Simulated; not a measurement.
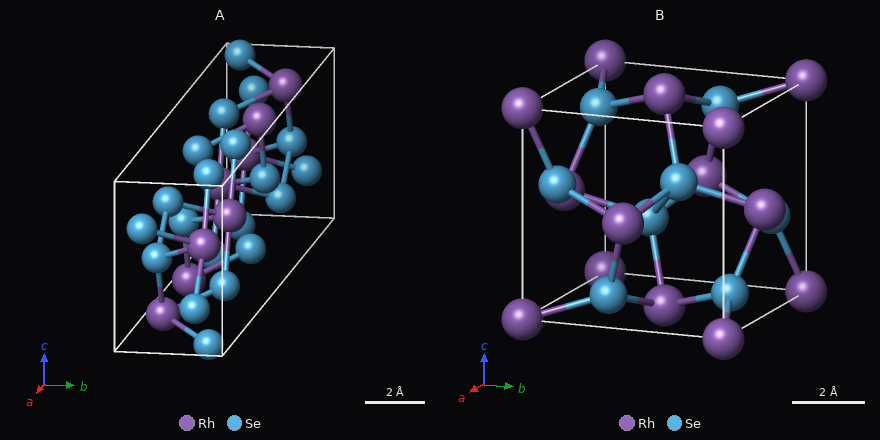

Two structures of RhSe2, each relaxed to rest (conventional cells in solid outline, small ones repeated, not to one scale). Method: DFT PBE, scalar-relativistic, plane waves, PAW, without spin polarisation.

**What are the two structures?**

A: 24 atoms a cell on a primitive orthorhombic lattice, Pnma. B: pyrite, Pa-3.

**What is the energy order of the two?**

A is lower, by 39 meV/atom at this level of theory (energies at zero smearing). Volumes: A 20.0, B 18.7 Å³/atom.

Cost: of two timed runs behind this (PBE cell relaxation), the shorter took 3.8 min of wall time and the longer 7.9 min, on 1 to 8 threads of Arm Neoverse V2. Shared hosts; development build.
